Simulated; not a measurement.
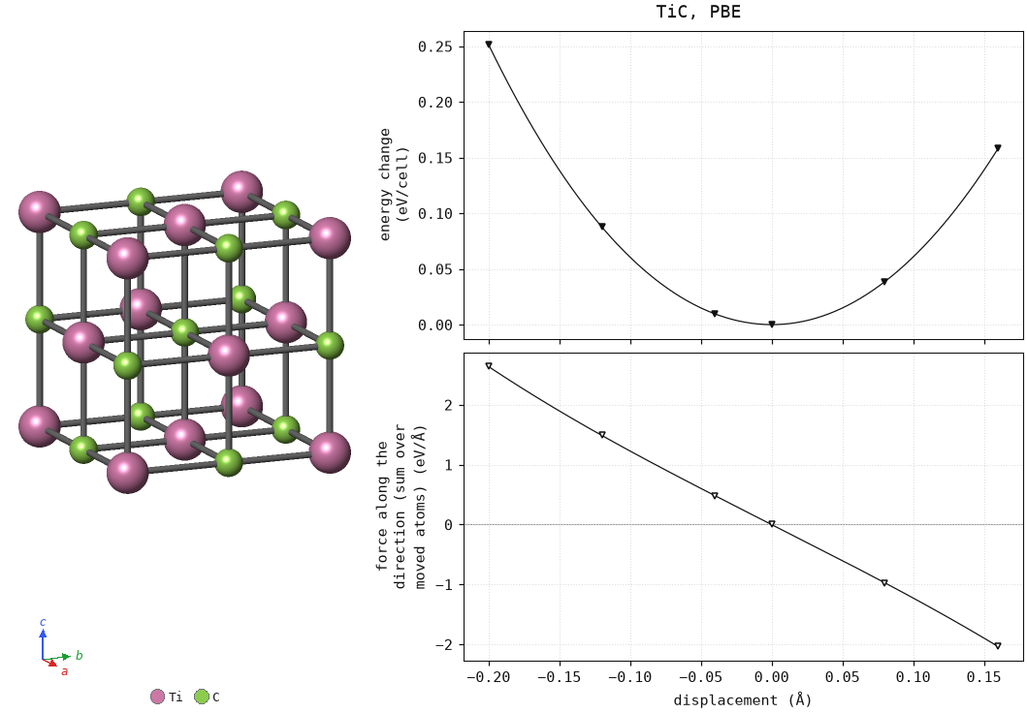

Plotted: energy change and force along the direction (sum over moved atoms) against displacement for TiC, space group Fm-3m (No. 225). The cell is drawn beside the plot.

Structure:
```xyz
8
Lattice="4.3329 0.0000 0.0000 0.0000 -4.3329 0.0000 0.0000 0.0000 -4.3329" Properties=species:S:1:pos:R:3 pbc="T T T"
Ti    0.0000   -4.3329   -4.3329
Ti    2.1665   -2.1665   -4.3329
Ti    2.1665   -4.3329   -2.1665
Ti    0.0000   -2.1665   -2.1665
C     2.1665    0.0000    0.0000
C     0.0000   -2.1665    0.0000
C     0.0000    0.0000   -2.1665
C     2.1665   -2.1665   -2.1665
```

Method: one atom of a crystal moved along a line, all else fixed, by plane-wave density functional theory with PAW datasets, free energies less that of the undisturbed cell; scalar-relativistic. Level: PBE, no spin polarisation.

- wave cutoff: 420 eV
- k mesh: 14×14×14
- occupations: Gaussian
- smearing width: 0.15 eV
- k shift: (0, 0, 0) (mesh steps)
- start: relaxed
- moved atom: 5
- direction: (0, 0, 1) (Cartesian unit vector)

Is the starting structure at a minimum along this coordinate?

Yes: the energy rises on both sides of the starting structure, which is therefore a minimum along this path.

How does the force along the direction (sum over moved atoms) vary with displacement?

It falls from 2.64 eV/Å at displacement −0.20 Å to −2.04 eV/Å at 0.16 Å, and changes sign near 0.00 Å.

Run times: 6 of the runs behind this (PBE single point; inputs of 8 atoms) took 10 to 43 s of wall time each (median 32 s), on one thread of Intel Xeon 6975P-C (Granite Rapids). Launch command: `dft run input.yaml --threads 1 --pin off --max-ram 2560MiB --backend cpu --events-out ev --progress --plain --runs-dir out`. The hosts were shared with other jobs. The program was a development build.
